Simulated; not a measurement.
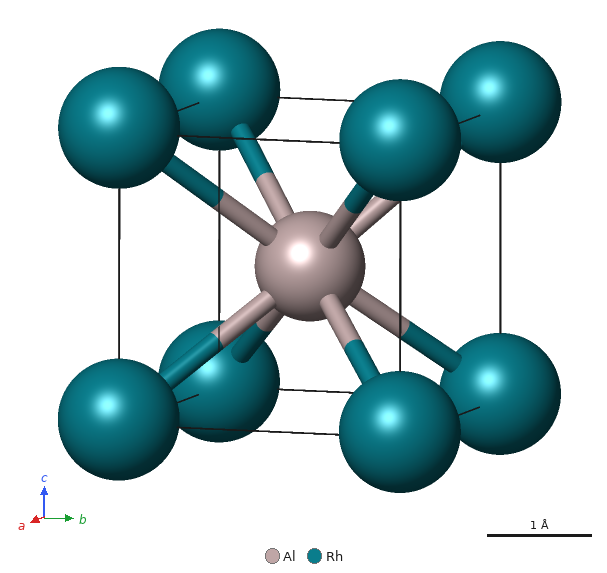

An orthographic ball-and-stick view of the structure, slightly off an axis. Thin lines show the unit cell, with boundary atoms drawn in all their periodic places.

The box has a = 2.87 Å, b = 2.86 Å, c = 2.84 Å, α = 89.92°, β = 90.23°, γ = 91.19°.

The bonds drawn are Al–Rh up to 2.70 Å (cut-off distances).

Find the formula by counting the atoms in the cell.

AlRh. The cell holds 1 Al, 1 Rh, counting shared atoms by their share.

Give the coordination environment of Al.

Each Al has eight Rh in a cubic arrangement at about 2.4 to 2.5 Å. Not all metal-metal contacts are counted.

From which higher-symmetry structure does this one deviate slightly?

It is a distorted form of a primitive cubic structure, space group Pm-3m (No. 221) within 0.25 Å: caesium chloride (CsCl, B2) type.

It goes back to a structure listed in the Materials Project. The cell was then strained or its atoms displaced on purpose. It was run through an electronic-structure code as a DFT input.

At this level of theory the cell isn't at rest (compressed, at 40 GPa), so its distances can differ from those at equilibrium, the more so the softer the solid.

Cost: the PBE single point behind this (2 atoms in its input) took 32 s of wall time on one thread (processor not recorded). The program was a development build.
